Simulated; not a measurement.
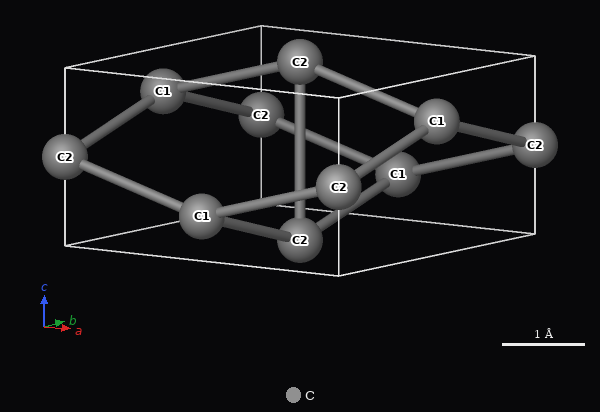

Figure 1. The input geometry of the first run (ball-and-stick view of the cell 2 times as large as that of the calculation, set on its symmetry axes, seen at an oblique angle; atoms are numbered from 1 in the order of the input). Near neighbours in the crystal (not all of them lie inside the picture): C has 6 C at 2.14 to 2.21 Å.

# Two runs on C

System: C (I4₁/amd, 2 atoms in the cell).
Method of the first run: DFT PBEsol, scalar-relativistic, plane waves, PAW, no spin polarisation.

The structure was made by swapping elements on the sites of another compound; it need not be a known phase. Text and figures count atoms from 1; the logs count them from 0 in places.

The input, the first run:
```yaml
crystal:
  lattice:
    - [-2.066095966, 2.066095966, 1.1051108099]
    - [2.066095966, -2.066095966, 1.1051108099]
    - [2.066095966, 2.066095966, -1.1051108099]
  atoms:
    - { symbol: C, position: [0.25, 0.75, 0.5] }
    - { symbol: C, position: [0.5, 0.5, 0.0] }
basis:
  ecutwfc: 420
kpoints:
  mp_grid: { grid: [10, 10, 10] }
hamiltonian:
  xc: pbesol
scf:
  occupations: { method: gaussian, width: 0.1 }
output:
  forces: true
  stress: true
  eigenvalues: true
```

Command:
```bash
dft run input.yaml --threads 1 --pin off --max-ram 1331MiB --backend cpu --events-out ev --progress --plain --runs-dir out
```

Hardware: 1 thread of an x86-64 CPU, shared host.

Output, shortened to warnings, some set-up lines, iterations and results (the first run):
```
Basis set: ecut = 420 eV, 351 PW (Γ), exchange–correlation on 48×48×48 points (8 copies of the dense FFT grid, shifted against one another)
Symmetry: 16 space group operations
k-points: 102 of 1000
Initial density: superposition of atomic densities (neutral atoms: chi_scale 0, normalization atom), corrected by the library's trained network
[...]
SCF iter   1: F=—  HF=-485.313702 eV  |F-HF|=—  |Δ(HF+E_count)|=         —  Δρ=6.64e-3  dr2=6.26e-3  ethr=1.77e-3  ⟨swp⟩=4.0  Hψ=4976  notcnv=0
SCF iter   2: F=—  HF=-485.310933 eV  |F-HF|=—  |Δ(HF+E_count)|=   2.77e-3  Δρ=3.85e-3  dr2=2.22e-3  ethr=7.82e-5  ⟨swp⟩=1.0  Hψ=1632  notcnv=0
SCF iter   3: F=—  HF=-485.310208 eV  |F-HF|=—  |Δ(HF+E_count)|=   7.25e-4  Δρ=2.79e-4  dr2=7.54e-6  ethr=2.77e-5  ⟨swp⟩=2.9  Hψ=1217  notcnv=0
SCF iter   4: F=—  HF=-485.310212 eV  |F-HF|=—  |Δ(HF+E_count)|=   4.11e-6  Δρ=3.39e-5  dr2=9.16e-8  ethr=9.42e-8  ⟨swp⟩=2.0  Hψ=1207  notcnv=0
SCF iter   5: F=-485.310212 eV  HF=-485.310212 eV  |F-HF|=3.52e-10  |Δ(HF+E_count)|=   1.83e-8  Δρ=5.97e-6  dr2=2.04e-9  ethr=1.14e-9  ⟨swp⟩=1.5  Hψ=928  notcnv=0
SCF iter   6: F=-485.310212 eV  HF=-485.310212 eV  |F-HF|=2.84e-13  |Δ(HF+E_count)|=  2.53e-10  Δρ=3.45e-7  dr2=6.34e-12  ethr=2.55e-11  ⟨swp⟩=1.5  Hψ=2377  notcnv=0
SCF 1 converged in 6 iterations: F = -485.310212 eV  dr2 = 6.34e-12
SCF converged after 6 iterations
Free energy (F): -485.310212 eV
Harris-Foulkes:  -485.310212 eV  (|F-HF|=2.84e-13)
Internal energy: -485.308903 eV  (E = F + TS)
E sigma→0 (E₀):  -485.309557 eV
Entropy (-TS):   -0.001309 eV (-0.655 meV/atom)
Fermi energy:    6.301004 eV
--- Per-component energies (eV) ---
  E_band       = 1.942138
  E_kinetic    = 146.076075
  E_local      = -118.277440  (includes V_loc(G=0)·N_el)
  E_nonlocal   = 54.308065
  E_hartree    = 18.172534
  E_xc         = -87.453564
  E_vxc        = -108.208196  (∫ρ·V_xc dr)
  E_paw        = -186.551615  (= ΣΔE_a)
  E_vpaw       = -8.301437  (= ΣTr[D̂ρ^β])
  E_aug_tail   = 0.000004  (compensation charges beyond the density's cutoff)
  E_ewald      = -311.625163
  E_core_change = 0.042201  (= ΣΔE_core)
  E_smearing   = -0.001309  (= −TS)
  E_closure    = 0.000000  (closes the sum)
  Σ components = -485.310212   (vs F -485.310212, Δ=0.00e0)
--- Forces (eV/Å), atoms counted from 1 ---
  atom   1  C      0.00000000     0.00000000     0.00000000
  atom   2  C     -0.00000000    -0.00000000    -0.00000000
  max |Σ_I F_I| component: 4.16e-17 eV/Å
--- Stress (GPa, compression-positive) ---
      -59.780023       0.000000       0.000000
        0.000000     -59.780023      -0.000000
        0.000000      -0.000000     -47.635922
  P = ⅓ Tr σ = -55.7320 GPa (-557.320 kbar)
```

The input of the second run differs as follows (lines with − go, lines with + come):
```diff
-  mp_grid: { grid: [10, 10, 10] }
+  mp_grid: { grid: [22, 22, 22] }
```

How does the second run compare with the first run?

The free energy of the second run is 7.9 meV per atom higher, which measures how much it depends on this numerical setting. The number of SCF iterations is the same. The irreducible k-points go from 102 to 834.

Output, shortened to warnings, some set-up lines, iterations and results (the second run):
```
Basis set: ecut = 420 eV, 351 PW (Γ), exchange–correlation on 48×48×48 points (8 copies of the dense FFT grid, shifted against one another)
Symmetry: 16 space group operations
k-points: 834 of 10648
Initial density: superposition of atomic densities (neutral atoms: chi_scale 0, normalization atom), corrected by the library's trained network
[...]
SCF iter   1: F=—  HF=-485.297940 eV  |F-HF|=—  |Δ(HF+E_count)|=         —  Δρ=6.74e-3  dr2=6.61e-3  ethr=1.77e-3  ⟨swp⟩=4.0  Hψ=40782  notcnv=0
SCF iter   2: F=—  HF=-485.295180 eV  |F-HF|=—  |Δ(HF+E_count)|=   2.76e-3  Δρ=3.95e-3  dr2=2.39e-3  ethr=8.26e-5  ⟨swp⟩=1.0  Hψ=13344  notcnv=0
SCF iter   3: F=—  HF=-485.294413 eV  |F-HF|=—  |Δ(HF+E_count)|=   7.66e-4  Δρ=2.88e-4  dr2=7.82e-6  ethr=2.98e-5  ⟨swp⟩=3.0  Hψ=9966  notcnv=0
SCF iter   4: F=—  HF=-485.294417 eV  |F-HF|=—  |Δ(HF+E_count)|=   4.17e-6  Δρ=2.74e-5  dr2=5.03e-8  ethr=9.77e-8  ⟨swp⟩=2.0  Hψ=9835  notcnv=0
SCF iter   5: F=-485.294417 eV  HF=-485.294417 eV  |F-HF|=2.76e-10  |Δ(HF+E_count)|=   5.17e-9  Δρ=4.84e-6  dr2=1.07e-9  ethr=6.29e-10  ⟨swp⟩=1.2  Hψ=7164  notcnv=0
SCF iter   6: F=-485.294417 eV  HF=-485.294417 eV  |F-HF|=1.14e-12  |Δ(HF+E_count)|=  3.18e-10  Δρ=2.21e-7  dr2=3.93e-12  ethr=1.34e-11  ⟨swp⟩=1.4  Hψ=18081  notcnv=0
SCF 1 converged in 6 iterations: F = -485.294417 eV  dr2 = 3.93e-12
SCF converged after 6 iterations
Free energy (F): -485.294417 eV
Harris-Foulkes:  -485.294417 eV  (|F-HF|=1.14e-12)
Internal energy: -485.291094 eV  (E = F + TS)
E sigma→0 (E₀):  -485.292756 eV
Entropy (-TS):   -0.003323 eV (-1.661 meV/atom)
Fermi energy:    6.209858 eV
--- Per-component energies (eV) ---
  E_band       = 1.941537
  E_kinetic    = 146.057390
  E_local      = -118.223232  (includes V_loc(G=0)·N_el)
  E_nonlocal   = 54.300903
  E_hartree    = 18.151482
  E_xc         = -87.443930
  E_vxc        = -108.195954  (∫ρ·V_xc dr)
  E_paw        = -186.550749  (= ΣΔE_a)
  E_vpaw       = -8.300539  (= ΣTr[D̂ρ^β])
  E_aug_tail   = 0.000004  (compensation charges beyond the density's cutoff)
  E_ewald      = -311.625163
  E_core_change = 0.042201  (= ΣΔE_core)
  E_smearing   = -0.003323  (= −TS)
  E_closure    = 0.000000  (closes the sum)
  Σ components = -485.294417   (vs F -485.294417, Δ=0.00e0)
--- Forces (eV/Å), atoms counted from 1 ---
  atom   1  C      0.00000000     0.00000000     0.00000000
  atom   2  C     -0.00000000     0.00000000    -0.00000000
  max |Σ_I F_I| component: 6.94e-18 eV/Å
--- Stress (GPa, compression-positive) ---
      -60.684146       0.000000      -0.000000
        0.000000     -60.684146      -0.000000
        0.000000      -0.000000     -46.011005
  P = ⅓ Tr σ = -55.7931 GPa (-557.931 kbar)
```

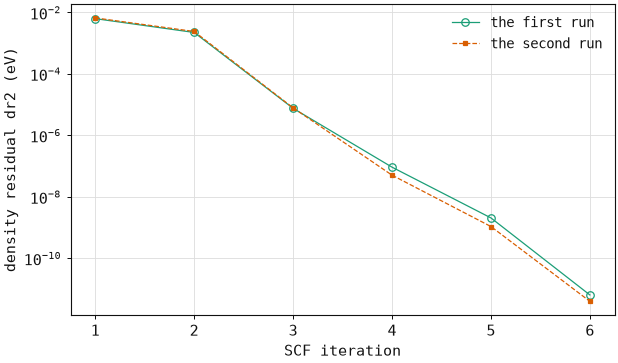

Figure 2. Convergence of the two runs: density residual dr2 against the SCF iteration. The first run takes 6 iterations in all, and the second run takes 6.

The two runs side by side:

| quantity | the first run | the second run |
| --- | --- | --- |
| outcome | converged | converged |
| free energy per atom (eV) | −242.6551 | −242.6472 |
| energy per atom, smearing taken to zero (eV) | −242.6548 | −242.6464 |
| gap on the mesh (eV) | 0.00 | 0.00 |
| pressure (GPa) | −55.73 | −55.79 |
| largest force (eV/Å) | 0.000 | 0.000 |
| SCF iterations | 6 | 6 |
| irreducible k-points | 102 | 834 |
| plane waves at Γ | 351 | 351 |
| wall time (shared host) | 3.8 s | 18 s |

For both runs: The cell is under a tension of 56 GPa at this level, so it is not at its equilibrium volume.
